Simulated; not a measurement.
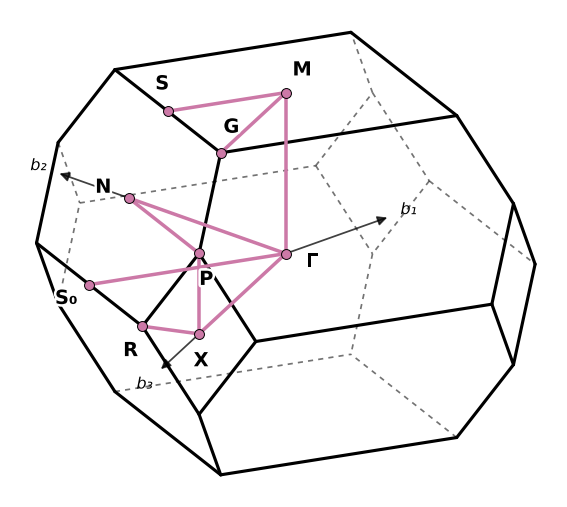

Crystal: MgCdTe2, the input geometry of an electronic-structure calculation (not necessarily at equilibrium). The figure shows the first Brillouin zone with its special points and a band path. All values are computed from the atomic coordinates in the standard setting (tolerance 0.002 Å).

Labels and path follow the convention of Hinuma et al. (2017), as computed by seekpath; the arrows show the directions of the reciprocal primitive vectors b₁, b₂, b₃.

Question: Name the Bravais lattice of the crystal.

Answer: A body-centred tetragonal lattice (tI; extended symbol tI2). The zone is a truncated octahedron in its combinatorial type: 14 faces (6 with 4 edges, 8 with 6 edges), 36 edges, 24 vertices.

Question: Write the standard path through the labelled points.

Answer: Γ–X–P–N–Γ–M–S | S₀–Γ | X–R | G–M

Run time: the PBE single point behind this (8 atoms in its input) took 78 s of wall time on one thread of Arm Neoverse V2, with a peak memory of 0.82 GiB. The host was shared with other jobs. The program was a development build.
